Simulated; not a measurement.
**MgSi15O32: single-point calculation (part 3 of 4)**

The same run, continued: MgSi15O32 (defect cell, 48 atoms in the cell); DFT PBE, scalar-relativistic, plane waves, PAW, spin-polarised; cutoff 420 eV, 1×2×1 k-mesh, Gaussian smearing of 0.05 eV, collinear spins. The structure derives from an entry of the Crystallography Open Database.

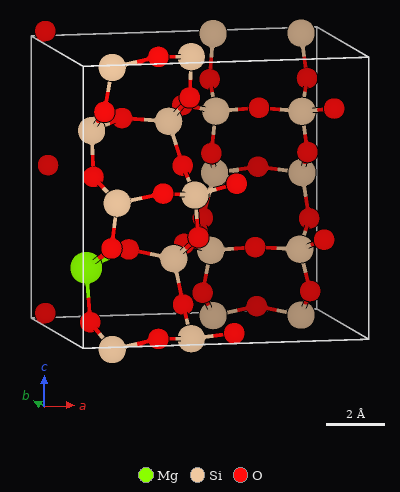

Fig. 1: The structure as given in the input (ball-and-stick view of the cell of the calculation, seen slightly off an axis). An atom can appear more than once, as a periodic image.

Output, continued
```
--- Forces (eV/Å), atoms counted from 1 ---
  atom   1  Mg     0.01510322     0.02738269    -0.00723785
  atom   2  Si     0.00937873    -0.00012327     0.00864046
  atom   3  Si     0.01335662     0.01540732     0.00314342
  atom   4  Si     0.01530207    -0.01469960    -0.01325122
  atom   5  Si    -0.00095669     0.00866217     0.01034313
  atom   6  Si    -0.01232050    -0.00016062     0.00195643
  atom   7  Si    -0.00096755     0.01122172    -0.02042047
  atom   8  Si     0.00648589     0.00873829     0.00888610
  atom   9  Si    -0.04564595     0.00860832    -0.00711020
  atom  10  Si     0.00801920    -0.00235924     0.01173610
  atom  11  Si    -0.01780836     0.01853639     0.01364298
  atom  12  Si    -0.00289901    -0.00284865    -0.01633710
  atom  13  Si    -0.01758617     0.00093296    -0.00146132
  atom  14  Si     0.00771928    -0.01156974    -0.01739802
  atom  15  Si     0.01454758    -0.00648381    -0.00957514
  atom  16  Si    -0.00699318    -0.00836934     0.00701191
  atom  17  O     -0.01631044    -0.00974848     0.04023459
  atom  18  O      0.00117672     0.00342126    -0.00071824
  atom  19  O     -0.00033995    -0.00319782    -0.00875674
  atom  20  O     -0.00253116     0.00696600    -0.00324955
  atom  21  O      0.01003996    -0.00693180    -0.00653197
  atom  22  O      0.00947654    -0.00885194    -0.00214078
  atom  23  O      0.00068610     0.01157071     0.00826984
  atom  24  O     -0.00288299    -0.00173663    -0.01017422
  atom  25  O      0.00408866    -0.00286816     0.00301508
  atom  26  O     -0.00662334     0.00181960     0.00083018
  atom  27  O     -0.00201068    -0.01258747     0.00102577
  atom  28  O     -0.00662859     0.00209996     0.00604794
  atom  29  O      0.00216088    -0.01168768    -0.01168337
  atom  30  O     -0.00831395    -0.00597488     0.00640599
  atom  31  O     -0.00335598     0.01188207     0.00968456
  atom  32  O     -0.00278653     0.00142761    -0.00269545
  atom  33  O      0.03574914    -0.02833139    -0.00673871
  atom  34  O      0.00216517     0.00212366     0.00348982
  atom  35  O      0.00207236    -0.00222464    -0.00773319
  atom  36  O     -0.00627154     0.00815763    -0.00060589
  atom  37  O     -0.00835585     0.00573945    -0.00505355
  atom  38  O      0.01947524    -0.01463554     0.00454191
  atom  39  O     -0.01577833     0.00446861     0.00353788
  atom  40  O     -0.00462078    -0.00177698    -0.00119884
  atom  41  O      0.00195357     0.00067596    -0.00381665
  atom  42  O      0.00872372    -0.01714661    -0.00361242
  atom  43  O     -0.00212585     0.00893628     0.00177761
  atom  44  O      0.00069755    -0.00192941    -0.00240578
  atom  45  O      0.00446173     0.01040785     0.00763987
  atom  46  O      0.00557821     0.00454775     0.00813148
  atom  47  O     -0.00999644    -0.00753639     0.00194734
  atom  48  O      0.00573146     0.00005388    -0.00203257
  max |Σ_I F_I| component: 3.98e-5 eV/Å
--- Band table (eV) ---
  k-point 0 ↑: bands = ["-71.2135", "-38.0090", "-37.9796", "-37.9568", "-19.3776", "-18.9974", "-18.9570", "-18.9443", "-18.7986", "-18.5309", "-18.4790", "-18.4598", "-18.4461", "-18.4200", "-18.1425", "-17.9317", "-17.9242", "-17.8692", "-17.4934", "-17.4818", "-17.4527", "-17.4478", "-17.4100", "-17.3909", "-17.3818", "-17.3624", "-17.3543", "-17.3475", "-17.3298", "-17.3262", "-17.2760", "-17.2416", "-16.9112", "-16.6384", "-16.5379", "-16.3665", "-9.1132", "-8.3142", "-8.2467", "-8.0868",
      "-7.8017", "-7.3818", "-7.2890", "-7.1385", "-7.0662", "-6.9907", "-6.5164", "-6.2042", "-6.1407", "-6.0822", "-5.6359", "-5.4942", "-5.4445", "-5.3114", "-5.2731", "-5.2405", "-5.1991", "-5.1403", "-5.0763", "-4.9889", "-4.9525", "-4.8811", "-4.7451", "-4.7068", "-4.0350", "-3.6734", "-3.5940", "-3.4987", "-3.4742", "-3.4046", "-3.3844", "-3.1695", "-3.1537", "-2.9847", "-2.9563", "-2.8374", "-2.7668", "-2.7471", "-2.6722", "-2.6134",
      "-2.5006", "-2.4486", "-2.4009", "-2.3915", "-2.3132", "-2.2619", "-2.1596", "-2.1339", "-2.1070", "-1.9953", "-1.9549", "-1.9247", "-1.9014", "-1.8260", "-1.7830", "-1.7512", "-1.7379", "-1.6874", "-1.6625", "-1.6195", "-1.5936", "-1.5597", "-1.5340", "-1.4854", "-1.4660", "-1.4066", "-1.3570", "-1.3359", "-1.2692", "-1.2036", "-1.1923", "-1.1667", "-1.0653", "-1.0341", "-0.9712", "-0.9702", "-0.9215", "-0.8406", "-0.7961", "-0.7041",
      "-0.6945", "-0.6052", "-0.5788", "-0.5507", "-0.4698", "-0.3980", "-0.3947", "-0.3343", "-0.2923", "-0.2780", "-0.2138", "-0.1573", "5.5596", "7.3590", "7.4581", "7.4969", "7.6245", "8.2285", "8.3565", "8.5130", "8.6371", "8.6969", "8.7478", "8.8158", "8.8520", "8.9535", "9.0842", "9.1240", "9.2114", "9.2380", "9.2873", "9.3024", "9.3986", "9.4345", "9.4785", "9.5182", "9.6181", "9.7510", "9.7959", "9.9217",
      "9.9363", "9.9702", "10.0422", "10.0993", "10.1250", "10.2405", "10.3740", "10.3769", "10.5701", "10.6903", "10.7350", "10.8382", "10.9026", "10.9453", "11.0059", "11.0576", "11.1430", "11.1652", "11.2973", "11.3392"]
  k-point 1 ↑: bands = ["-71.2135", "-38.0090", "-37.9796", "-37.9568", "-19.2689", "-19.1828", "-18.9496", "-18.8693", "-18.8014", "-18.6659", "-18.5296", "-18.4569", "-18.4400", "-18.2417", "-18.1400", "-17.9838", "-17.8855", "-17.7109", "-17.6043", "-17.4815", "-17.4744", "-17.4502", "-17.4198", "-17.4058", "-17.3854", "-17.3633", "-17.3506", "-17.3470", "-17.3351", "-17.3279", "-17.2729", "-17.2426", "-16.8990", "-16.6390", "-16.5342", "-16.3715", "-8.8097", "-8.6081", "-8.3132", "-8.1130",
      "-7.9338", "-7.5853", "-7.3125", "-7.0034", "-6.9468", "-6.6787", "-6.6131", "-6.2443", "-6.0460", "-5.8929", "-5.7100", "-5.4340", "-5.3763", "-5.3557", "-5.3377", "-5.2680", "-5.1858", "-5.1033", "-5.0686", "-5.0623", "-4.9754", "-4.8999", "-4.8298", "-4.7709", "-4.0191", "-3.6541", "-3.5816", "-3.5332", "-3.4853", "-3.4452", "-3.3818", "-3.2051", "-3.1261", "-2.9770", "-2.8817", "-2.8697", "-2.8030", "-2.7361", "-2.6239", "-2.6005",
      "-2.4972", "-2.4676", "-2.4105", "-2.3784", "-2.3349", "-2.3109", "-2.2101", "-2.0978", "-2.0798", "-2.0519", "-1.9704", "-1.9371", "-1.8707", "-1.8426", "-1.7968", "-1.7813", "-1.7377", "-1.6987", "-1.6690", "-1.6173", "-1.5595", "-1.5480", "-1.5180", "-1.4804", "-1.4592", "-1.4208", "-1.3807", "-1.3074", "-1.2957", "-1.2293", "-1.1855", "-1.0735", "-1.0687", "-1.0115", "-0.9347", "-0.9060", "-0.8666", "-0.8178", "-0.7357", "-0.7100",
      "-0.6757", "-0.6479", "-0.6200", "-0.5648", "-0.5403", "-0.5293", "-0.3896", "-0.3272", "-0.3024", "-0.2609", "-0.1828", "-0.1268", "6.3932", "6.5148", "7.5622", "7.7427", "7.9546", "8.0540", "8.1667", "8.2562", "8.4725", "8.5255", "8.6506", "8.6657", "8.8538", "8.9799", "9.0141", "9.0480", "9.0838", "9.1408", "9.2154", "9.2563", "9.3416", "9.4310", "9.4512", "9.5817", "9.6432", "9.7747", "9.7993", "9.8471",
      "9.8983", "9.9905", "10.0814", "10.1605", "10.2497", "10.3022", "10.3888", "10.4573", "10.5394", "10.5894", "10.7149", "10.8248", "10.8616", "10.9476", "10.9900", "11.0346", "11.1611", "11.2731", "11.3328", "11.4464"]
  k-point 0 ↓: bands = ["-71.2178", "-38.0133", "-37.9839", "-37.9615", "-19.3592", "-18.9725", "-18.9355", "-18.9192", "-18.7687", "-18.5039", "-18.4617", "-18.4173", "-18.4011", "-18.3882", "-18.1080", "-17.8949", "-17.8797", "-17.8374", "-17.4674", "-17.4534", "-17.4293", "-17.4221", "-17.3965", "-17.3775", "-17.3649", "-17.3495", "-17.3455", "-17.3218", "-17.3061", "-17.2990", "-17.2554", "-17.2193", "-16.3197", "-16.0363", "-16.0111", "-15.9510", "-9.1056", "-8.3023", "-8.2367", "-8.0768",
      "-7.7911", "-7.3702", "-7.2765", "-7.1219", "-7.0494", "-6.9764", "-6.5039", "-6.1860", "-6.1278", "-6.0635", "-5.6265", "-5.4844", "-5.4336", "-5.3007", "-5.2546", "-5.2283", "-5.1887", "-5.1246", "-5.0683", "-4.9697", "-4.9330", "-4.8633", "-4.7369", "-4.6939", "-3.8879", "-3.6176", "-3.5053", "-3.4372", "-3.3899", "-3.3558", "-3.2957", "-3.1166", "-3.0336", "-2.8803", "-2.8287", "-2.7483", "-2.7438", "-2.6785", "-2.6095", "-2.5537",
      "-2.4607", "-2.4208", "-2.3291", "-2.3205", "-2.2499", "-2.2023", "-2.1062", "-2.0674", "-2.0632", "-1.9646", "-1.9243", "-1.8880", "-1.8489", "-1.7928", "-1.7415", "-1.7060", "-1.6624", "-1.6306", "-1.5978", "-1.5665", "-1.5326", "-1.5213", "-1.4305", "-1.4130", "-1.3829", "-1.3105", "-1.2641", "-1.2178", "-1.1607", "-1.1457", "-1.1104", "-1.0653", "-0.9942", "-0.9684", "-0.8803", "-0.8548", "-0.7761", "-0.6572", "-0.5572", "-0.5215",
      "-0.4793", "-0.4567", "-0.4337", "-0.3652", "-0.3356", "-0.2718", "-0.1975", "-0.1593", "-0.0842", "0.1546", "0.3068", "0.5811", "5.5808", "7.3806", "7.4764", "7.5372", "7.6552", "8.2552", "8.3946", "8.5406", "8.6538", "8.7142", "8.7730", "8.8454", "8.8687", "8.9702", "9.1026", "9.1349", "9.2284", "9.2534", "9.3127", "9.3179", "9.4134", "9.4558", "9.4971", "9.5482", "9.6456", "9.7767", "9.8385", "9.9450",
      "9.9640", "9.9996", "10.0532", "10.1268", "10.1627", "10.2572", "10.3818", "10.4115", "10.5937", "10.7128", "10.7435", "10.8590", "10.9178", "10.9746", "11.0397", "11.0787", "11.1582", "11.1867", "11.3112", "11.3682"]
  k-point 1 ↓: bands = ["-71.2178", "-38.0133", "-37.9839", "-37.9615", "-19.2540", "-19.1583", "-18.9213", "-18.8395", "-18.7774", "-18.6457", "-18.5039", "-18.4102", "-18.4067", "-18.1915", "-18.1127", "-17.9438", "-17.8521", "-17.6801", "-17.5765", "-17.4504", "-17.4446", "-17.4381", "-17.3948", "-17.3826", "-17.3772", "-17.3538", "-17.3417", "-17.3252", "-17.3103", "-17.2964", "-17.2522", "-17.2206", "-16.3118", "-16.0322", "-16.0123", "-15.9574", "-8.8027", "-8.6004", "-8.3015", "-8.0965",
      "-7.9248", "-7.5752", "-7.2990", "-6.9829", "-6.9323", "-6.6635", "-6.5995", "-6.2288", "-6.0330", "-5.8790", "-5.6972", "-5.4209", "-5.3653", "-5.3490", "-5.3255", "-5.2540", "-5.1636", "-5.0909", "-5.0568", "-5.0516", "-4.9604", "-4.8776", "-4.8231", "-4.7563", "-3.8724", "-3.5861", "-3.5170", "-3.4675", "-3.4252", "-3.3461", "-3.3014", "-3.1310", "-3.0173", "-2.8702", "-2.8161", "-2.7756", "-2.7529", "-2.6268", "-2.5797", "-2.5623",
      "-2.4495", "-2.4046", "-2.3546", "-2.3111", "-2.2951", "-2.2490", "-2.1348", "-2.0610", "-2.0366", "-2.0127", "-1.9226", "-1.8858", "-1.8159", "-1.7986", "-1.7670", "-1.7381", "-1.7084", "-1.6373", "-1.6194", "-1.5479", "-1.5215", "-1.4814", "-1.4304", "-1.4159", "-1.3674", "-1.3286", "-1.2708", "-1.2059", "-1.1829", "-1.1193", "-1.0670", "-1.0078", "-0.9416", "-0.9331", "-0.8547", "-0.8251", "-0.7098", "-0.6770", "-0.6390", "-0.5665",
      "-0.5353", "-0.4817", "-0.3983", "-0.3652", "-0.3252", "-0.2422", "-0.2105", "-0.1862", "-0.0631", "0.1370", "0.2993", "0.5891", "6.4145", "6.5439", "7.5802", "7.7717", "7.9858", "8.0777", "8.2109", "8.2901", "8.5001", "8.5505", "8.6681", "8.6773", "8.8681", "9.0060", "9.0362", "9.0695", "9.1158", "9.1601", "9.2348", "9.2703", "9.3669", "9.4545", "9.4657", "9.6099", "9.6590", "9.7925", "9.8272", "9.8643",
      "9.9120", "10.0051", "10.1140", "10.1784", "10.2705", "10.3287", "10.4156", "10.4727", "10.5722", "10.6136", "10.7320", "10.8397", "10.8821", "10.9694", "11.0095", "11.0541", "11.1789", "11.2962", "11.3580", "11.4680"]
--- Löwdin populations: 48 sites ---
  site symbol       q [e]    m [muB]
     0     Mg      8.3374    -0.0067
     1     Si      2.1984    -0.0004
     2     Si      2.2082    -0.0008
     3     Si      2.2043    -0.0007
     4     Si      2.1944    -0.0030
     5     Si      2.2040    -0.0026
     6     Si      2.2398    -0.0113
     7     Si      2.1963    -0.0003
     8     Si      2.2132    -0.0139
     9     Si      2.1998    -0.0009
    10     Si      2.1984    -0.0003
    11     Si      2.2025    -0.0029
    12     Si      2.2310    -0.0129
    13     Si      2.2337    -0.0139
    14     Si      2.1963    -0.0017
    15     Si      2.2026    -0.0001
    16      O      6.7625     0.4627
    17      O      6.7892     0.0019
    18      O      6.7886     0.0097
    19      O      6.7925     0.0010
    20      O      6.7824     0.0220
    21      O      6.7902     0.0013
    22      O      6.7724     0.0544
    23      O      6.7950     0.0023
    24      O      6.7717     0.0410
    25      O      6.7917     0.0060
    26      O      6.7955     0.0020
    27      O      6.7903     0.0020
    28      O      6.8121     0.3907
    29      O      6.7903     0.0034
    30      O      6.7847     0.0089
    31      O      6.7930     0.0005
    32      O      6.7644     0.4768
    33      O      6.7886     0.0021
    34      O      6.7816     0.0026
    35      O      6.7810     0.0085
    36      O      6.7544     0.0801
    37      O      6.7730     0.0321
    38      O      6.7865     0.0324
    39      O      6.7834     0.0012
    40      O      6.7784     0.0070
    41      O      6.8426     0.3199
    42      O      6.7737     0.0070
```

Run time: the run behind this (48 atoms in its input) took 2.9 min of wall time on 4 threads of Arm Neoverse V1, with a peak memory of 2.5 GiB. Launch command: `dft run input.yaml --threads 4 --pin off --max-ram 10240MiB --backend cpu --events-out ev --progress --plain --runs-dir out`. The host was shared, so the time is rough. The program was a development build.
